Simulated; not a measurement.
C10F (slab)

Input file:

```
crystal:
  lattice:
    - [2.4655379974, 0.0, 0.0]
    - [-1.2327689987, 2.1341461193, 0.0]
    - [0.0, 0.0, 32.5979675044]
  atoms:
    - { symbol: C, position: [0.0833101795, 0.1666203591, 0.2607524533] }
    - { symbol: C, position: [0.4166898205, 0.8333796409, 0.2607524533] }
    - { symbol: C, position: [0.5833101796, 0.1666203591, 0.3650391038] }
    - { symbol: C, position: [0.9166898205, 0.8333796409, 0.3650391038] }
    - { symbol: C, position: [0.0833101795, 0.1666203591, 0.4693232408] }
    - { symbol: C, position: [0.4166898205, 0.8333796409, 0.4693232408] }
    - { symbol: C, position: [0.5833101796, 0.1666203591, 0.5736098913] }
    - { symbol: C, position: [0.9166898205, 0.8333796409, 0.5736098913] }
    - { symbol: C, position: [0.0833101795, 0.1666203591, 0.6778940283] }
    - { symbol: C, position: [0.4166898205, 0.8333796409, 0.6778940283] }
    - { symbol: F, position: [0.4166898205, 0.8333796409, 0.7190008856] }
basis:
  ecutwfc: 420
kpoints:
  mp_grid: { grid: [12, 12, 1] }
hamiltonian:
  xc: pbe
  dispersion: d3bj
scf:
  occupations: { method: gaussian, width: 0.1 }
output:
  forces: true
  eigenvalues: true
  write_density: true
  write_potential: true
  elf: true
  volumetric_format: npy
relax:
  adjacent_minimum: "off"
  f_tol: 0.03
  max_steps: 70
  constraints: [{ sites: [0, 1, 2, 3] }]
efield:
  axis: 3
  dipole_correction: true
  ramp_width: 0.04
```

Launched as:

```sh
dft run input.yaml --threads 1 --pin off --max-ram 2560MiB --backend cpu --events-out ev --progress --plain --runs-dir out
```

The fields are those of the relaxed geometry.

Computed without spin polarisation.

The calculation used DFT PBE+D3(BJ), scalar-relativistic, plane waves, PAW.

Core electrons are frozen (PAW), and the valence fields are smoothed inside the atomic spheres.

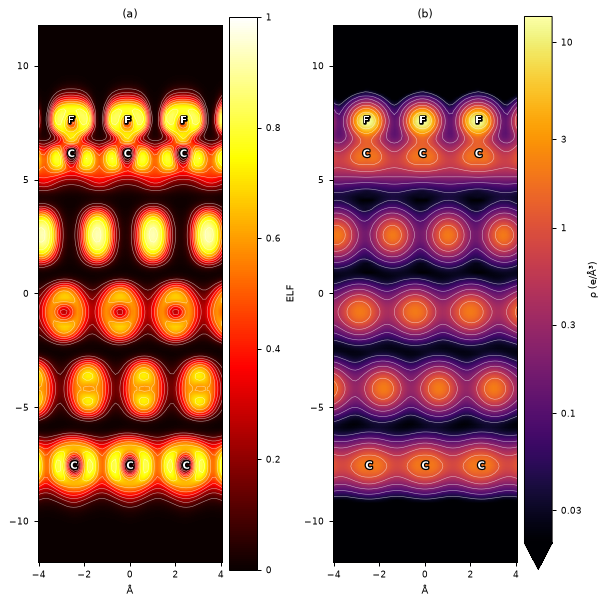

Figure 1. (a) ELF; (b) valence electron density on the (100) plane of the calculation cell, a cut from vacuum to vacuum.

### Read the bonding off the picture.

The plane passes through C and F nuclei.
Atoms just off the plane (C, 0.3 Å away) can leave unmarked features too.
C–F (1.48 Å): the density is about 1.6 e/Å³ at the midpoint; the ELF peaks at about 0.75 between the atoms.
The density dies away to nearly zero in the vacuum.

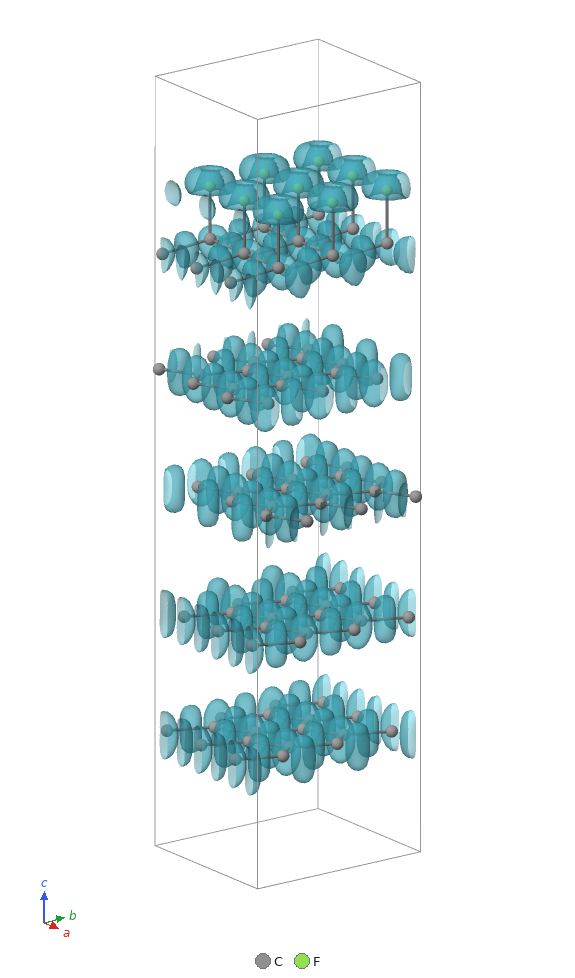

Figure 2. Isosurface of the electron localisation function at 0.8 (cyan), seen slightly off an axis. Only the valence region is drawn (cores and ρ < 0.01 e/Å³ removed). Sticks mark near contacts.

### Identify the bonds, lone pairs and shells in this picture.

The surface consists of 15 regions between bonded C–C atoms and one region wrapped around F (its valence shell), counted in one cell of 11 atoms. Counts are for one cell; the picture repeats the cell along the surface. Profiles from the grid: C–C (1.42 Å): the ELF peaks at about 0.95 between the atoms.

### Metal or insulator at this level of theory?

It has no gap at the Fermi level at this level of theory.

Time and hardware: the PBE+D3(BJ) relaxation behind this (11 atoms in its input) took 11 min of wall time on one thread of AMD EPYC 7R43 (Zen 3), with a peak memory of 0.54 GiB. The host was shared, so the time is rough. The program was a development build.
